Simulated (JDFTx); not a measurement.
# Run report: Na$_{2}$Te, geometry relaxation (part 2 of 2)

The same run, continued: Na$_{2}$Te (Fm-3m, 3 atoms in the cell); Kohn-Sham DFT of a periodic cell, PBEsol, PseudoDojo-SR-PBEsol-0.4.1-standard, no spin polarisation (JDFTx 1.7.0 (patched build)); cutoff 1197.3 eV, 6×6×6 k-mesh, fermi-dirac of 0.05 eV. The structure derives from an entry of the Crystallography Open Database.

Geometry of the input (Å; fractional positions):
```
0.0000  3.6570  3.6570
3.6570  0.0000  3.6570
3.6570  3.6570  0.0000
Te 0.0000  0.0000  0.0000
Na 0.7500  0.7500  0.7500
Na 0.2500  0.2500  0.2500
```

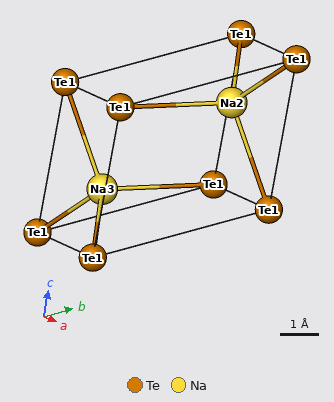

*The geometry at step 2 of the log (ball-and-stick view of the cell of the calculation, seen slightly off an axis; atoms are numbered from 1 in the order of the input).*

Output, continued
```
-------- Electronic minimization -----------
Will mix electronic density at each iteration.
	FillingsUpdate:  mu: +0.138274857  nElectrons: 34.000000
	FillingsUpdate:  mu: +0.144933909  nElectrons: 34.000000
SCF: Cycle:  0   F: -184.712411992545441   dF: -6.684e-04   |Residual|: 3.232e-03   |deigs|: 1.791e-03
	FillingsUpdate:  mu: +0.145259521  nElectrons: 34.000000
SCF: Cycle:  1   F: -184.712431703431776   dF: -1.971e-05   |Residual|: 1.255e-03   |deigs|: 9.074e-04
	FillingsUpdate:  mu: +0.145481141  nElectrons: 34.000000
SCF: Cycle:  2   F: -184.712436186037763   dF: -4.483e-06   |Residual|: 3.517e-04   |deigs|: 6.113e-04
	FillingsUpdate:  mu: +0.145474030  nElectrons: 34.000000
SCF: Cycle:  3   F: -184.712436242455851   dF: -5.642e-08   |Residual|: 1.678e-04   |deigs|: 4.545e-05
	FillingsUpdate:  mu: +0.145489939  nElectrons: 34.000000
SCF: Cycle:  4   F: -184.712436265045341   dF: -2.259e-08   |Residual|: 4.054e-05   |deigs|: 1.848e-05
	FillingsUpdate:  mu: +0.145486220  nElectrons: 34.000000
SCF: Cycle:  5   F: -184.712436268214930   dF: -3.170e-09   |Residual|: 2.119e-05   |deigs|: 1.145e-05
	FillingsUpdate:  mu: +0.145488324  nElectrons: 34.000000
SCF: Cycle:  6   F: -184.712436269742710   dF: -1.528e-09   |Residual|: 7.099e-06   |deigs|: 8.174e-06
	FillingsUpdate:  mu: +0.145489167  nElectrons: 34.000000
SCF: Cycle:  7   F: -184.712436269977644   dF: -2.349e-10   |Residual|: 1.888e-06   |deigs|: 2.683e-06
	FillingsUpdate:  mu: +0.145489334  nElectrons: 34.000000
SCF: Cycle:  8   F: -184.712436270053018   dF: -7.537e-11   |Residual|: 1.345e-06   |deigs|: 6.586e-07
SCF: Converged (|Delta E|<1.000000e-09 for 2 iters).

Setting wave functions to eigenvectors of Hamiltonian
# Lattice vectors:
R =
[            0      6.84876      6.84876  ]
[      6.84876            0      6.84876  ]
[      6.84876      6.84876            0  ]
unit cell volume = 642.489

# Strain tensor in Cartesian coordinates:
[  -0.00896717            0            0  ]
[            0  -0.00896717            0  ]
[            0            0  -0.00896717  ]

# Stress tensor in Cartesian coordinates [Eh/a0^3]:
[  1.34078e-07            0            0  ]
[            0  1.34078e-07            0  ]
[            0            0  1.34078e-07  ]

# Ionic positions in lattice coordinates:
ion Te  -0.000000000000000   0.000000000000000  -0.000000000000000 1
ion Na   0.750000000000000   0.750000000000000   0.750000000000000 1
ion Na   0.250000000000000   0.250000000000000   0.250000000000000 1

# Forces in Cartesian coordinates:
force Te   0.000000000000000  -0.000000000000000   0.000000000000000 1
force Na  -0.000000000000000   0.000000000000000  -0.000000000000000 1
force Na   0.000000000000000   0.000000000000000  -0.000000000000000 1

# Energy components:
   Eewald =      -93.2623081289042943
       EH =       70.0743405942660047
     Eloc =     -188.1699259800143977
      Enl =      -59.2040291889834336
      Exc =      -37.9266655172706919
 Exc_core =       11.3310416201405193
       KE =      112.4451103307181938
-------------------------------------
     Etot =     -184.7124362700481015
       TS =        0.0000000000049112
-------------------------------------
        F =     -184.7124362700530185

LatticeMinimize: Iter:   2  F: -184.712436270053018  |grad|_K:  1.714e-05  alpha:  1.000e+00  linmin: -1.000e+00

#--- Lowdin population analysis ---
# oxidation-state Te -1.052
# oxidation-state Na +0.565 +0.565

-------- Electronic minimization -----------
Will mix electronic density at each iteration.
	FillingsUpdate:  mu: +0.145489334  nElectrons: 34.000000
	FillingsUpdate:  mu: +0.145545344  nElectrons: 34.000000
SCF: Cycle:  0   F: -184.712436272366517   dF: -4.386e-08   |Residual|: 2.104e-05   |deigs|: 4.540e-07
	FillingsUpdate:  mu: +0.145547751  nElectrons: 34.000000
SCF: Cycle:  1   F: -184.712436276248184   dF: -3.882e-09   |Residual|: 1.356e-05   |deigs|: 5.860e-06
	FillingsUpdate:  mu: +0.145550728  nElectrons: 34.000000
SCF: Cycle:  2   F: -184.712436276698668   dF: -4.505e-10   |Residual|: 6.676e-06   |deigs|: 8.932e-06
	FillingsUpdate:  mu: +0.145549950  nElectrons: 34.000000
SCF: Cycle:  3   F: -184.712436276770575   dF: -7.191e-11   |Residual|: 1.911e-06   |deigs|: 2.305e-06
SCF: Converged (|Delta E|<1.000000e-09 for 2 iters).

Setting wave functions to eigenvectors of Hamiltonian
# Lattice vectors:
R =
[            0      6.84831      6.84831  ]
[      6.84831            0      6.84831  ]
[      6.84831      6.84831            0  ]
unit cell volume = 642.363

# Strain tensor in Cartesian coordinates:
[  -0.00903209            0            0  ]
[            0  -0.00903209            0  ]
[            0            0  -0.00903209  ]

# Stress tensor in Cartesian coordinates [Eh/a0^3]:
[ -3.55841e-08            0            0  ]
[            0 -3.55841e-08            0  ]
[            0            0 -3.55841e-08  ]

# Ionic positions in lattice coordinates:
ion Te  -0.000000000000000   0.000000000000000  -0.000000000000000 1
ion Na   0.750000000000000   0.750000000000000   0.750000000000000 1
ion Na   0.250000000000000   0.250000000000000   0.250000000000000 1

# Forces in Cartesian coordinates:
force Te  -0.000000000000000  -0.000000000000000   0.000000000000000 1
force Na  -0.000000000000000  -0.000000000000000   0.000000000000000 1
force Na  -0.000000000000000  -0.000000000000000  -0.000000000000000 1

# Energy components:
   Eewald =      -93.2684172800028506
       EH =       70.0701238722230926
     Eloc =     -188.1596796768365607
      Enl =      -59.2040009345856575
      Exc =      -37.9267290385655471
 Exc_core =       11.3310416221337622
       KE =      112.4452251588681264
-------------------------------------
     Etot =     -184.7124362767656862
       TS =        0.0000000000048873
-------------------------------------
        F =     -184.7124362767705748

LatticeMinimize: Iter:   3  F: -184.712436276770575  |grad|_K:  4.547e-06  alpha:  1.000e+00  linmin:  1.000e+00

#--- Lowdin population analysis ---
# oxidation-state Te -1.052
# oxidation-state Na +0.565 +0.565

-------- Electronic minimization -----------
Will mix electronic density at each iteration.
	FillingsUpdate:  mu: +0.145549950  nElectrons: 34.000000
	FillingsUpdate:  mu: +0.145538373  nElectrons: 34.000000
SCF: Cycle:  0   F: -184.712436275978860   dF: -1.147e-09   |Residual|: 1.548e-06   |deigs|: 3.106e-07
	FillingsUpdate:  mu: +0.145538212  nElectrons: 34.000000
SCF: Cycle:  1   F: -184.712436276768301   dF: -7.894e-10   |Residual|: 3.857e-06   |deigs|: 1.093e-06
	FillingsUpdate:  mu: +0.145538351  nElectrons: 34.000000
SCF: Cycle:  2   F: -184.712436276750395   dF: +1.791e-11   |Residual|: 4.853e-06   |deigs|: 6.636e-07
	FillingsUpdate:  mu: +0.145537825  nElectrons: 34.000000
SCF: Cycle:  3   F: -184.712436276799735   dF: -4.934e-11   |Residual|: 1.688e-06   |deigs|: 1.519e-06
	FillingsUpdate:  mu: +0.145537601  nElectrons: 34.000000
SCF: Cycle:  4   F: -184.712436276805619   dF: -5.883e-12   |Residual|: 2.999e-07   |deigs|: 6.885e-07
SCF: Converged (|Delta E|<1.000000e-09 for 2 iters).

Setting wave functions to eigenvectors of Hamiltonian
# Lattice vectors:
R =
[            0       6.8484       6.8484  ]
[       6.8484            0       6.8484  ]
[       6.8484       6.8484            0  ]
unit cell volume = 642.388

# Strain tensor in Cartesian coordinates:
[  -0.00901889            0            0  ]
[            0  -0.00901889            0  ]
[            0            0  -0.00901889  ]

# Stress tensor in Cartesian coordinates [Eh/a0^3]:
[  1.03352e-08            0            0  ]
[            0  1.03352e-08            0  ]
[            0            0  1.03352e-08  ]

# Ionic positions in lattice coordinates:
ion Te  -0.000000000000000   0.000000000000000  -0.000000000000000 1
ion Na   0.750000000000000   0.750000000000000   0.750000000000000 1
ion Na   0.250000000000000   0.250000000000000   0.250000000000000 1

# Forces in Cartesian coordinates:
force Te  -0.000000000000000   0.000000000000000  -0.000000000000000 1
force Na  -0.000000000000000  -0.000000000000000  -0.000000000000000 1
force Na  -0.000000000000000  -0.000000000000000   0.000000000000000 1

# Energy components:
   Eewald =      -93.2671751205437687
       EH =       70.0709835266295897
     Eloc =     -188.1617663211263221
      Enl =      -59.2040090125824889
      Exc =      -37.9267166142676757
 Exc_core =       11.3310416217089305
       KE =      112.4452056433810014
-------------------------------------
     Etot =     -184.7124362768007302
       TS =        0.0000000000048920
-------------------------------------
        F =     -184.7124362768056187

LatticeMinimize: Iter:   4  F: -184.712436276805619  |grad|_K:  1.321e-06  alpha:  1.000e+00  linmin:  1.000e+00
LatticeMinimize: Converged (|Delta F|<1.000000e-06 for 2 iters).

#--- Lowdin population analysis ---
# oxidation-state Te -1.052
# oxidation-state Na +0.565 +0.565

Dumping 'run.eigStats' ...
	eMin: -1.758022 at state 0 ( [ +0.000000 +0.000000 +0.000000 ] spin 0 )
	HOMO: +0.106196 at state 0 ( [ +0.000000 +0.000000 +0.000000 ] spin 0 )
	mu  : +0.145538
	LUMO: +0.180146 at state 0 ( [ +0.000000 +0.000000 +0.000000 ] spin 0 )
	eMax: +0.511156 at state 11 ( [ +0.000000 +0.333333 -0.333333 ] spin 0 )
	HOMO-LUMO gap: +0.073950
	Optical gap  : +0.073950 at state 0 ( [ +0.000000 +0.000000 +0.000000 ] spin 0 )
Done!
```

Trajectory as extended XYZ (Å, eV, eV/Å), 5 frames, from step=0 to step=4
```
3
Lattice="0.0000 3.6570 3.6570 3.6570 0.0000 3.6570 3.6570 3.6570 0.0000" Properties=species:S:1:pos:R:3:forces:R:3 step=0 energy=-5026.27710
Te    0.0000    0.0000    0.0000    0.0000   0.0000   0.0000
Na    5.4855    5.4855    5.4855    0.0000   0.0000   0.0000
Na    1.8285    1.8285    1.8285    0.0000   0.0000   0.0000
3
Lattice="0.0000 3.6531 3.6531 3.6531 0.0000 3.6531 3.6531 3.6531 0.0000" Properties=species:S:1:pos:R:3:forces:R:3 step=1 energy=-5026.27806
Te    0.0000    0.0000    0.0000    0.0000   0.0000   0.0000
Na    5.4796    5.4796    5.4796    0.0000   0.0000   0.0000
Na    1.8265    1.8265    1.8265    0.0000   0.0000   0.0000
3
Lattice="0.0000 3.6242 3.6242 3.6242 0.0000 3.6242 3.6242 3.6242 0.0000" Properties=species:S:1:pos:R:3:forces:R:3 step=2 energy=-5026.28145
Te    0.0000    0.0000    0.0000    0.0000   0.0000   0.0000
Na    5.4363    5.4363    5.4363    0.0000   0.0000   0.0000
Na    1.8121    1.8121    1.8121    0.0000   0.0000   0.0000
3
Lattice="0.0000 3.6240 3.6240 3.6240 0.0000 3.6240 3.6240 3.6240 0.0000" Properties=species:S:1:pos:R:3:forces:R:3 step=3 energy=-5026.28145
Te    0.0000    0.0000    0.0000    0.0000   0.0000   0.0000
Na    5.4360    5.4360    5.4360    0.0000   0.0000   0.0000
Na    1.8120    1.8120    1.8120    0.0000   0.0000   0.0000
3
Lattice="0.0000 3.6240 3.6240 3.6240 0.0000 3.6240 3.6240 3.6240 0.0000" Properties=species:S:1:pos:R:3:forces:R:3 step=4 energy=-5026.28145
Te    0.0000    0.0000    0.0000    0.0000   0.0000   0.0000
Na    5.4360    5.4360    5.4360    0.0000   0.0000   0.0000
Na    1.8120    1.8120    1.8120    0.0000   0.0000   0.0000
```

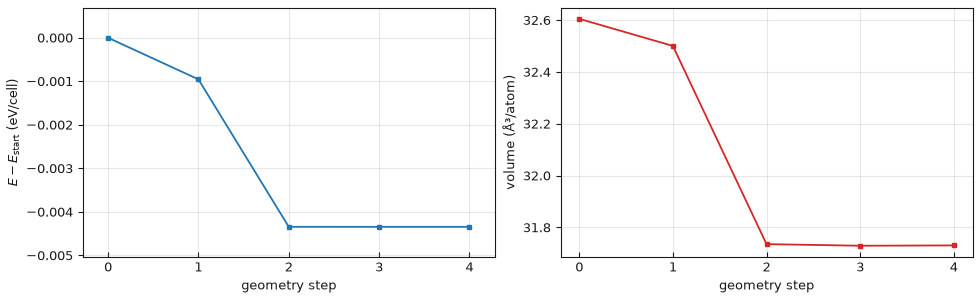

*Progress of the relaxation, step by step (steps are counted from 0).*

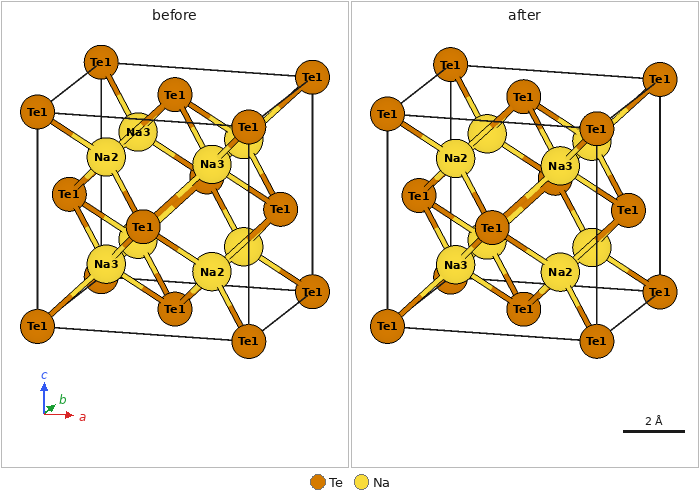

*Before (left) and after (right) the relaxation, at one scale (ball-and-stick view of the cell 4 times as large as that of the calculation, set on its symmetry axes, seen slightly off an axis).*

The atoms keep their places relative to the cell (all moves are under 0.005 Å). The drawn cell changes as follows: a = b = c 7.314 → 7.248 Å (−0.9 %); the volume changes by −2.7 %. Among the contacts that change: Te1–Na2 3.167 → 3.138 Å. The space group stays Fm-3m (No. 225). The energy falls by 4.3 meV per cell of the calculation in 4 geometry steps. All forces vanish by symmetry, so only the cell relaxes. (Atoms are counted from 1 in the order of the input.)

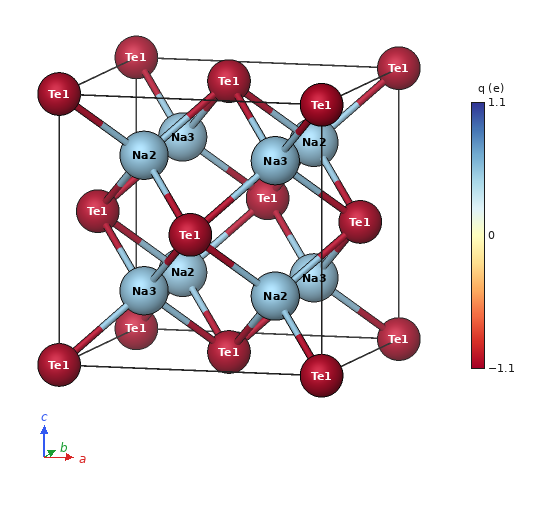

*Löwdin charges, as the colour of each atom (ball-and-stick view of the cell 4 times as large as that of the calculation, set on its symmetry axes, seen slightly off an axis; atoms are numbered from 1 in the order of the input).*

By element: Te −1.05 and Na +0.56 e.

Summary

```tsv
quantity	value
outcome	converged
space group (tolerance 0.01 Å)	Fm-3m (225)
electrons treated	34
free energy	−5026.2814 eV
gap on the k-point mesh	2.01 eV
pressure	0.00 GPa
final volume	95.19 Å³
largest force (length of the vector) at the end	under 0.001 eV/Å
final cell	a = 5.125 Å, b = 5.125 Å, c = 5.125 Å, α = 60.00°, β = 60.00°, γ = 60.00°
```

Hardware used: 2 threads of AMD EPYC 7R43 (Zen 3). The host was shared with other jobs.
